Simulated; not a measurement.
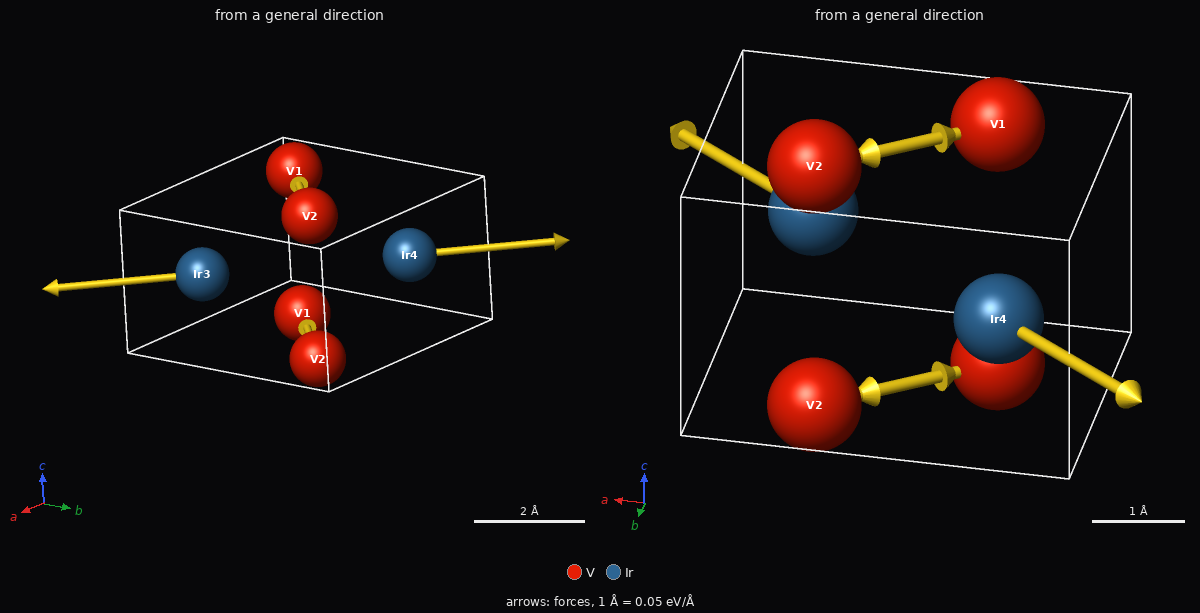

View from two general directions, drawn as a spheres-only model. The parallelepiped is the simulation cell. The arrows are the computed forces on the atoms.

System: VIr. Electronic-structure method: DFT PBEsol, spin-orbit coupling, plane waves, PAW. Parameters: E_cut = 420 eV, a 4×4×6 k-point grid, Gaussian smearing of 0.05 eV, no moments seeded, so the run stays non-magnetic, spinor wavefunctions.

Question: Could this be the end point of a relaxation?

Answer: No. The atoms still feel forces of up to about 0.12 eV/Å, above a usual threshold of 0.01 to 0.03 eV/Å.

Question: Which atom is pushed hardest?

Answer: Ir3 and Ir4, about 0.12 eV/Å.

Question: Give the mean magnitude of the force by element.

Answer: Mean magnitudes: about V 0.071 eV/Å, Ir 0.12 eV/Å.

It goes back to a structure as deposited in the Crystallography Open Database. Earlier steps of the study, as a rule a relaxation of our own, may have changed the cell and positions, so they can lie some per cent off the listed ones. The program was used for an electronic-structure calculation on it.

Cost: the PBEsol single point with spin-orbit coupling behind this (4 atoms in its input) took 3.7 min on 4 threads of Arm Neoverse V1, with a peak memory of 2.4 GiB. Command: `dft run input.yaml --threads 4 --pin off --max-ram 9216MiB --backend cpu --events-out ev --progress --plain --runs-dir out`. The host was shared, and the program was a development build.
